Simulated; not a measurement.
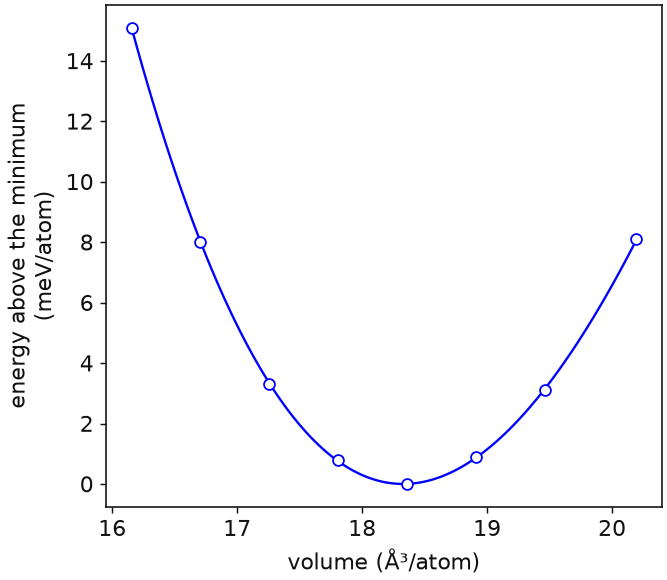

The figure shows the energy above the minimum against volume for Li, space group Im-3m (No. 229).

Starting cell:
```yaml
crystal:
  lattice:
    - [-1.66183, 1.66183, 1.66183]
    - [1.66183, -1.66183, 1.66183]
    - [1.66183, 1.66183, -1.66183]
  atoms:
    - { symbol: Li, position: [0.00000, 0.00000, 0.00000] }
```

Calculation: third-order Birch-Murnaghan fit to density functional energies at scaled volumes of the given relaxed cell, shape and atoms relaxed at each volume (as far as symmetry leaves them free); energies count from the fitted minimum; plane waves with PAW datasets, Γ-centred k mesh. Level: PBE with D3(BJ), no spin polarisation.

```csv
setting,value
wave cutoff,420 eV
k mesh,18×18×18
occupations,Gaussian
smearing width,0.1 eV
```

From this curve and the settings, what does the calculation give for the pressure at the same points?

The pressure falls from 2.44 GPa at volume 16.155 Å³/atom to −1.29 GPa at 20.194 Å³/atom, and changes sign near 18.32 Å³/atom.

```csv
volume (Å³/atom),pressure (GPa)
16.155,2.44
16.706,1.69
17.256,1.04
17.807,0.47
18.358,-0.03
18.909,-0.46
19.459,-0.85
20.194,-1.29
```

Wall-clock times, where recorded: PBE+D3(BJ) single point (7 runs), 1.4 to 2.2 s each; PBE+D3(BJ) cell relaxation, 4.7 s. They ran on one thread of Arm Neoverse V1. Launch command: `dft run input.yaml --threads 1 --pin off --max-ram 2560MiB --backend cpu --events-out ev --progress --plain --runs-dir out`. This isn't a like-for-like benchmark. The hosts were shared, and the program was a development build.
